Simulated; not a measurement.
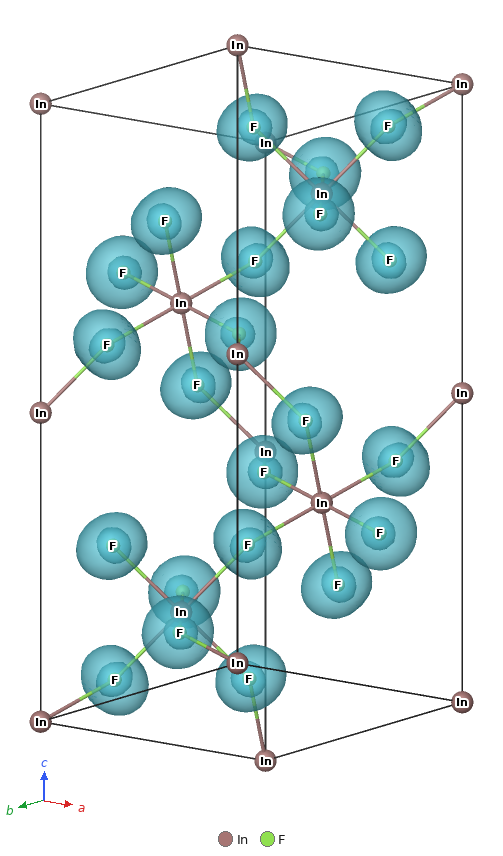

The picture shows: InF3. Isosurface of the electron localisation function at 0.75 (cyan), seen at an oblique angle. Only the valence region is drawn (cores and ρ < 0.01 e/Å³ removed). Sticks mark near contacts.

Space group R-3c; a structure from a database of computed crystals, not necessarily the ambient phase.

Level of theory: Kohn-Sham DFT of a periodic cell, r2SCAN, built-in PAW.

### What do the ELF domains correspond to?

At this value the surface marks out 18 regions wrapped around F (the valence shell of each), counted in one cell of 24 atoms. Regions shared between cells count once. Profiles from the grid: In–F (2.08 Å): the ELF peaks at about 0.80 in the valence shell of F, 0.6 Å from its nucleus, and drops to about 0.10 between the two atoms (no shared electron pair shows on this line).

The r2SCAN cell relaxation behind this (8 atoms in its input) took 36 s of wall time on 4 threads of Arm Neoverse V1, with a peak memory of 0.92 GiB. The host was shared, so the time is rough. The program was a development build.
